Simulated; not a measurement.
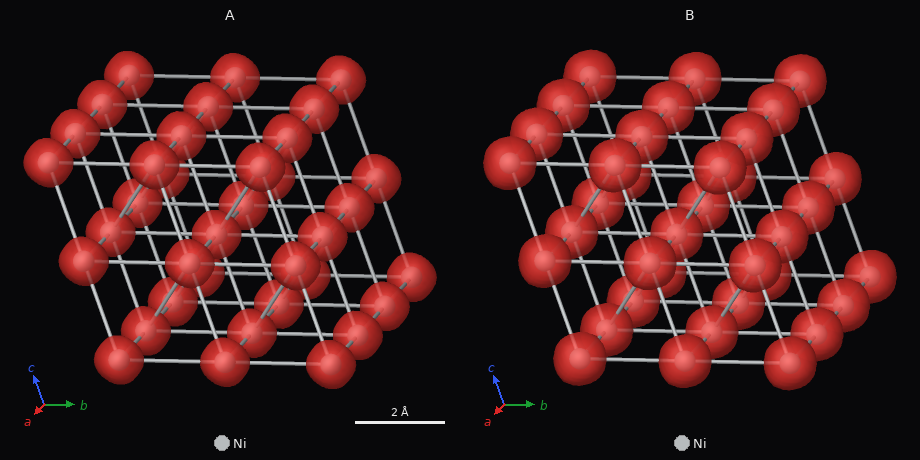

Figure 1: Ni. Spin density of two self-consistent states of the same cell, at +0.3 (red) and −0.3 e/Å³ (blue).

Space group Im-3m; a cell that goes back to a database of computed crystals (as listed there, or changed since), not necessarily the ambient phase; computed pressure about 22 GPa in this cell; spin-polarised.

Computed with an electronic-structure code, Kohn-Sham DFT of a periodic cell, PBE, built-in PAW.

The density is the valence pseudo-density of a PAW calculation; it isn't the true density close to the nuclei.

Q: Describe the two states. Which lies lower in energy?

A: State A: parallel main moments, as they must be, since the calculation's own cell holds one magnetic site; Ni: +0.8 μB in one cell of 1 atoms. State B: parallel main moments, as they must be, since the calculation's own cell holds one magnetic site; Ni: +1.4 μB in one cell of 1 atoms. State A lies lower by 597 meV per atom.

Run times: of two timed runs behind this (PBE single point), the shorter needed 1.4 s of wall time and the longer 1.5 s, on 2 threads of Arm Neoverse V1. The hosts were shared with other jobs. The program was a development build.
